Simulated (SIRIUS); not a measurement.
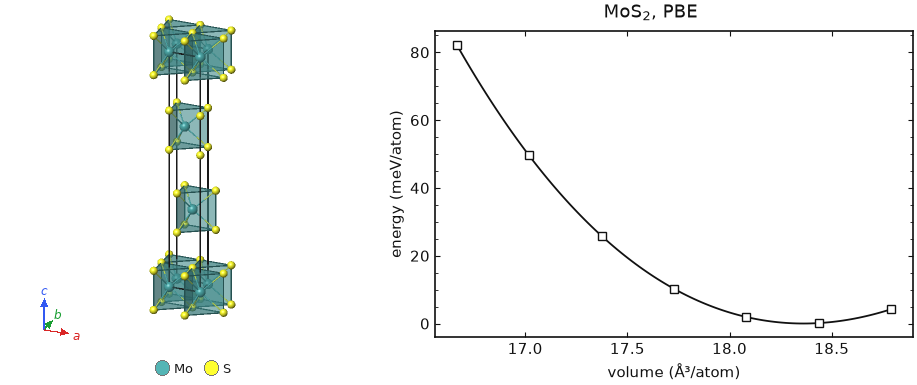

Plotted: energy against volume for MoS₂, space group R3m (No. 160). The conventional cell is drawn beside the plot.

Cell as given: a = 6.415 Å, b = 6.415 Å, c = 6.415 Å, α = 28.52°, β = 28.52°, γ = 28.52°; 3 atoms.

How it was computed, with SIRIUS 7.12.0: all-electron LAPW DFT, no spin polarisation; energies at scaled volumes of the given cell, shape and fractions fixed, counted from the fit's minimum, third-order Birch-Murnaghan fit. Level: PBE.

- k mesh: 5×5×5
- occupations: Fermi–Dirac
- smearing width: 0.05 eV
- potentials: all electron FP LAPW
- program settings: basis apw+lo standard, gk cutoff 3.86 1/bohr, pw cutoff 20 1/bohr

Give the values behind the plot as a table.

```
volume (Å³/atom)  energy (meV/atom)
           16.66              82.29
           17.02              49.60
           17.37              25.91
           17.73              10.22
           18.08               1.89
           18.44               0.21
           18.79               4.20
```

Limits of the calculation: coarse k mesh; the atomic fractions, and in a volume scan the shape, are frozen while scaling, which makes layered, chain and framework solids too stiff.

Cost: the PBE equation of state behind this (3 atoms in its input) took 11 min on one thread of Arm Neoverse V2. The host was shared with other jobs, which can slow a run.
